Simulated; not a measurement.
**What a change does: single-point calculation on SrGa$_{2}$H$_{2}$**

System: SrGa$_{2}$H$_{2}$ (P-3m1, 5 atoms in the cell).
Method of run 1: DFT, r2SCAN, plane waves, PAW, no spin polarisation.

The structure derives from an entry of the Crystallography Open Database. Text and figures count atoms from 1; the logs count them from 0 in places.

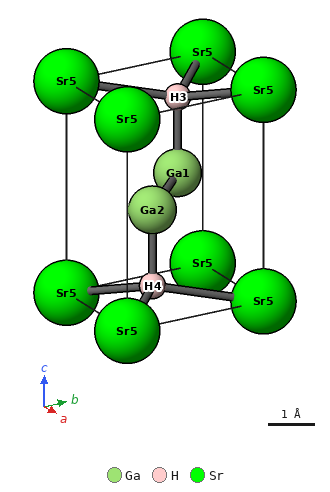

Figure 1. The structure (ball-and-stick view of the reduced cell, seen slightly off an axis; atoms are numbered from 1 in the order of the input).

**The input, run 1**
```yaml
crystal:
  lattice:
    - [2.202881, 3.8155, 0.0]
    - [-2.202881, 3.8155, 0.0]
    - [0.0, 0.0, 4.712437]
  atoms:
    - { symbol: Ga, position: [0.3333, 0.3334, 0.4656] }
    - { symbol: Ga, position: [0.6667, 0.6666, 0.5344] }
    - { symbol: H, position: [0.3333, 0.3334, 0.1067] }
    - { symbol: H, position: [0.6667, 0.6666, 0.8933] }
    - { symbol: Sr, position: [0.0, 0.0, 0.0] }
  symmetry: { tolerance: 0.0003 }
kpoints:
  mp_grid: { grid: [5, 5, 4], shift: [0, 0, 0] }
magnetization:
  spin_polarized: false
scf:
  occupations: { method: methfessel_paxton, width: 0.001 }
  n_extra_bands: 1
hamiltonian:
  pseudopotentials: { kind: paw }
  xc: r2scan
basis:
  ecutwfc: 500
output:
  forces: true
  stress: true
  eigenvalues: true
  write_density: true
  write_potential: true
  elf: true
  volumetric_format: npy
```

Launched with:
```bash
dft run input.yaml --threads 1 --pin off --max-ram 2560MiB --backend cpu --events-out ev --progress --plain --runs-dir out
```

Hardware: 1 thread of Arm Neoverse V1, 24 GiB of memory available, shared host.

**Output, shortened to warnings, some set-up lines, iterations and results (run 1)**
```
Warning: the atoms were moved onto the symmetric positions of the space group found under crystal.symmetry.tolerance 3.0e-4 (fractional; no operation is sought that the atoms, as they stand in a round, miss by more than twice it, and no atom is moved by as much as it), and the run uses the moved positions. Before a round's move an operation carried an atom to 4.41e-4 Å from where it should land, …
Basis set: ecut = 500 eV, 1973 PW (Γ), exchange–correlation on 144×144×144 points (64 copies of the dense FFT grid, shifted against one another)
Symmetry: 12 space group operations
k-points: 17 of 100
Initial density: superposition of atomic densities (neutral atoms: chi_scale 0, normalization atom), corrected by the library's trained network
[...]
SCF iter   1: F=—  HF=-11170.037471 eV  |F-HF|=—  |Δ(HF+E_count)|=         —  Δρ=7.01e-3  dr2=4.22e-2  dr2_τ=1.18e-2  ethr=1.77e-3  ⟨swp⟩=8.2  Hψ=1882  notcnv=0
SCF iter   2: F=—  HF=-11170.079493 eV  |F-HF|=—  |Δ(HF+E_count)|=   4.20e-2  S|Δr|=    0.00e0  Δρ=2.64e-3  dr2=8.75e-3  dr2_τ=2.41e-4  ethr=1.11e-4  ⟨swp⟩=2.9  Hψ=816  …
SCF iter   3: F=—  HF=-11170.078030 eV  |F-HF|=—  |Δ(HF+E_count)|=   1.46e-3  S|Δr|=    0.00e0  Δρ=1.85e-3  dr2=3.99e-3  dr2_τ=9.21e-5  ethr=2.30e-5  ⟨swp⟩=2.5  Hψ=620  …
SCF iter   4: F=—  HF=-11170.077529 eV  |F-HF|=—  |Δ(HF+E_count)|=   5.01e-4  S|Δr|=    0.00e0  Δρ=3.50e-4  dr2=7.32e-5  dr2_τ=3.76e-6  ethr=1.05e-5  ⟨swp⟩=2.9  Hψ=671  …
SCF iter   5: F=—  HF=-11170.077553 eV  |F-HF|=—  |Δ(HF+E_count)|=   2.45e-5  S|Δr|=    0.00e0  Δρ=9.63e-5  dr2=9.55e-6  dr2_τ=4.94e-7  ethr=1.93e-7  ⟨swp⟩=2.8  Hψ=693  …
SCF iter   6: F=—  HF=-11170.077557 eV  |F-HF|=—  |Δ(HF+E_count)|=   3.57e-6  S|Δr|=    0.00e0  Δρ=2.34e-5  dr2=4.48e-7  dr2_τ=7.03e-9  ethr=2.51e-8  ⟨swp⟩=2.0  Hψ=653  …
SCF iter   7: F=-11170.077557 eV  HF=-11170.077557 eV  |F-HF|=5.67e-9  |Δ(HF+E_count)|=   2.23e-7  S|Δr|=    0.00e0  Δρ=3.54e-6  dr2=1.40e-8  dr2_τ=4.62e-10  ethr=2.63e-10  …
SCF 1 converged in 7 iterations: F = -11170.077557 eV  dr2 = 1.40e-8
SCF converged after 7 iterations
Stability not checked: this state was not tested for a lower state beside it, because cold or Methfessel-Paxton smearing, or corrected tetrahedra, fill the levels in a way that the test cannot read (fill_not_monotonic; see scf.lower_state_search)
Free energy (F): -11170.077557 eV
Harris-Foulkes:  -11170.077557 eV  (|F-HF|=5.67e-9)
Internal energy: -11170.077542 eV  (E = F + TS)
E sigma→0 (E₀):  -11170.077554 eV
Entropy (-TS):   -0.000015 eV (-0.003 meV/atom)
Fermi energy:    8.703010 eV
--- Per-component energies (eV) ---
  E_band       = -215.374700
  E_kinetic    = 503.889818
  E_local      = -4852.834369  (includes V_loc(G=0)·N_el)
  E_nonlocal   = 1053.000135
  E_hartree    = 2136.176090
  E_xc         = -308.008217
  E_vxc        = -324.224388  (∫ρ·V_xc dr)
  E_paw        = -6719.598177  (= ΣΔE_a)
  E_vpaw       = -884.581276  (= ΣTr[D̂ρ^β])
  E_aug_tail   = -0.000917  (compensation charges beyond the density's cutoff)
  E_vtau       = 17.024339  (kinetic-family band-sum trace: ∫τ·v_τ [+ j·A + Jᵃ·Aᵃ] dr)
  E_ewald      = -2981.249729
  E_core_change = -1.452176  (= ΣΔE_core)
  E_smearing   = -0.000015  (= −TS)
  E_closure    = -0.000000  (closes the sum)
  Σ components = -11170.077557   (vs F -11170.077557, Δ=0.00e0)
--- Forces (eV/Å), atoms counted from 1 ---
  atom   1  Ga     0.00000000     0.00000000    -0.16655152
  atom   2  Ga    -0.00000000    -0.00000000     0.16655152
  atom   3  H      0.00000000     0.00000000     0.08010623
  atom   4  H     -0.00000000     0.00000000    -0.08010623
  atom   5  Sr     0.00000000     0.00000000     0.00000000
  max |Σ_I F_I| component: 2.10e-30 eV/Å
--- Stress (GPa, compression-positive) ---
       -1.195832       0.000000      -0.000000
        0.000000      -1.195832       0.000000
       -0.000000       0.000000      -0.792217
  P = ⅓ Tr σ = -1.0613 GPa (-10.613 kbar)
```

For run 2 the input was changed thus:
```diff
-  occupations: { method: methfessel_paxton, width: 0.001 }
-  n_extra_bands: 1
+  occupations: { method: cold, width: 0.0381 }
```

What does this change do to the results?

The free energy of run 2 is 0.15 meV per atom lower, which comes mainly from the change of smearing; a solver setting shouldn't move a converged energy. The number of SCF iterations is the same.

**Output, shortened to warnings, some set-up lines, iterations and results (run 2)**
```
Warning: the atoms were moved onto the symmetric positions of the space group found under crystal.symmetry.tolerance 3.0e-4 (fractional; no operation is sought that the atoms, as they stand in a round, miss by more than twice it, and no atom is moved by as much as it), and the run uses the moved positions. Before a round's move an operation carried an atom to 4.41e-4 Å from where it should land, …
Basis set: ecut = 500 eV, 1973 PW (Γ), exchange–correlation on 144×144×144 points (64 copies of the dense FFT grid, shifted against one another)
Symmetry: 12 space group operations
k-points: 17 of 100
Initial density: superposition of atomic densities (neutral atoms: chi_scale 0, normalization atom), corrected by the library's trained network
[...]
SCF iter   1: F=—  HF=-11170.037688 eV  |F-HF|=—  |Δ(HF+E_count)|=         —  Δρ=7.07e-3  dr2=4.60e-2  dr2_τ=1.17e-2  ethr=1.77e-3  ⟨swp⟩=7.6  Hψ=2254  notcnv=0
SCF iter   2: F=—  HF=-11170.079798 eV  |F-HF|=—  |Δ(HF+E_count)|=   4.21e-2  S|Δr|=    0.00e0  Δρ=2.57e-3  dr2=7.28e-3  dr2_τ=2.85e-4  ethr=1.21e-4  ⟨swp⟩=3.1  Hψ=965  …
SCF iter   3: F=—  HF=-11170.078546 eV  |F-HF|=—  |Δ(HF+E_count)|=   1.25e-3  S|Δr|=    0.00e0  Δρ=1.80e-3  dr2=3.32e-3  dr2_τ=8.84e-5  ethr=1.92e-5  ⟨swp⟩=2.0  Hψ=573  …
SCF iter   4: F=—  HF=-11170.078309 eV  |F-HF|=—  |Δ(HF+E_count)|=   2.37e-4  S|Δr|=    0.00e0  Δρ=3.98e-4  dr2=2.40e-4  dr2_τ=4.42e-6  ethr=8.75e-6  ⟨swp⟩=2.1  Hψ=534  …
SCF iter   5: F=—  HF=-11170.078314 eV  |F-HF|=—  |Δ(HF+E_count)|=   5.16e-6  S|Δr|=    0.00e0  Δρ=9.21e-5  dr2=1.13e-5  dr2_τ=3.10e-7  ethr=6.31e-7  ⟨swp⟩=2.1  Hψ=690  …
SCF iter   6: F=—  HF=-11170.078309 eV  |F-HF|=—  |Δ(HF+E_count)|=   4.99e-6  S|Δr|=    0.00e0  Δρ=1.95e-5  dr2=3.32e-7  dr2_τ=1.37e-8  ethr=2.97e-8  ⟨swp⟩=2.0  Hψ=705  …
SCF iter   7: F=-11170.078309 eV  HF=-11170.078309 eV  |F-HF|=1.78e-9  |Δ(HF+E_count)|=   1.70e-7  S|Δr|=    0.00e0  Δρ=4.34e-6  dr2=1.33e-8  dr2_τ=4.53e-9  ethr=2.63e-10  …
SCF 1 converged in 7 iterations: F = -11170.078309 eV  dr2 = 1.33e-8
SCF converged after 7 iterations
Stability not checked: this state was not tested for a lower state beside it, because cold or Methfessel-Paxton smearing, or corrected tetrahedra, fill the levels in a way that the test cannot read (fill_not_monotonic; see scf.lower_state_search)
Free energy (F): -11170.078309 eV
Harris-Foulkes:  -11170.078309 eV  (|F-HF|=1.78e-9)
Internal energy: -11170.077542 eV  (E = F + TS)
E sigma→0 (E₀):  -11170.078053 eV
Entropy (-TS):   -0.000767 eV (-0.153 meV/atom)
Fermi energy:    8.699309 eV
--- Per-component energies (eV) ---
  E_band       = -215.374403
  E_kinetic    = 503.890016
  E_local      = -4852.834967  (includes V_loc(G=0)·N_el)
  E_nonlocal   = 1052.999956
  E_hartree    = 2136.176338
  E_xc         = -308.008310
  E_vxc        = -324.224515  (∫ρ·V_xc dr)
  E_paw        = -6719.597753  (= ΣΔE_a)
  E_vpaw       = -884.583297  (= ΣTr[D̂ρ^β])
  E_aug_tail   = -0.000917  (compensation charges beyond the density's cutoff)
  E_vtau       = 17.024347  (kinetic-family band-sum trace: ∫τ·v_τ [+ j·A + Jᵃ·Aᵃ] dr)
  E_ewald      = -2981.249729
  E_core_change = -1.452176  (= ΣΔE_core)
  E_smearing   = -0.000767  (= −TS)
  E_closure    = -0.000000  (closes the sum)
  Σ components = -11170.078309   (vs F -11170.078309, Δ=0.00e0)
--- Forces (eV/Å), atoms counted from 1 ---
  atom   1  Ga     0.00000000     0.00000000    -0.16653994
  atom   2  Ga    -0.00000000    -0.00000000     0.16653994
  atom   3  H      0.00000000    -0.00000000     0.08011732
  atom   4  H     -0.00000000     0.00000000    -0.08011732
  atom   5  Sr     0.00000000    -0.00000000     0.00000000
  max |Σ_I F_I| component: 1.86e-17 eV/Å
--- Stress (GPa, compression-positive) ---
       -1.195862      -0.000000      -0.000000
       -0.000000      -1.195862      -0.000000
       -0.000000      -0.000000      -0.792288
  P = ⅓ Tr σ = -1.0613 GPa (-10.613 kbar)
```

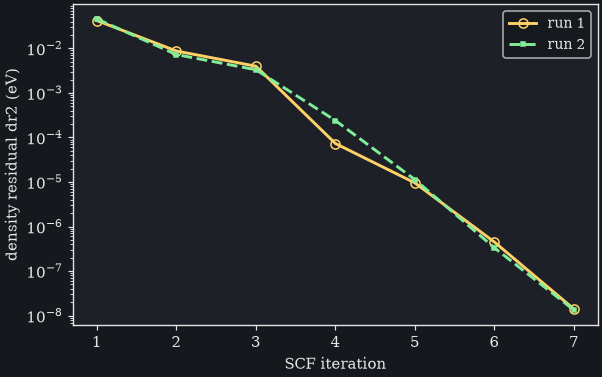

Figure 2. Convergence of the two runs: density residual dr2 against the SCF iteration. Run 1 takes 7 iterations in all, and run 2 takes 7.

**The two runs side by side**

| quantity | run 1 | run 2 |
| --- | --- | --- |
| outcome | converged | converged |
| free energy per atom (eV) | −2234.0155 | −2234.0157 |
| pressure (GPa) | −1.06 | −1.06 |
| largest force (eV/Å) | 0.167 | 0.167 |
| SCF iterations | 7 | 7 |
| irreducible k-points | 17 | 17 |
| plane waves at Γ | 1973 | 1973 |
| wall time (shared host) | 7.4 s | 7.8 s |

For both runs: Warnings: the structure was made exactly symmetric.
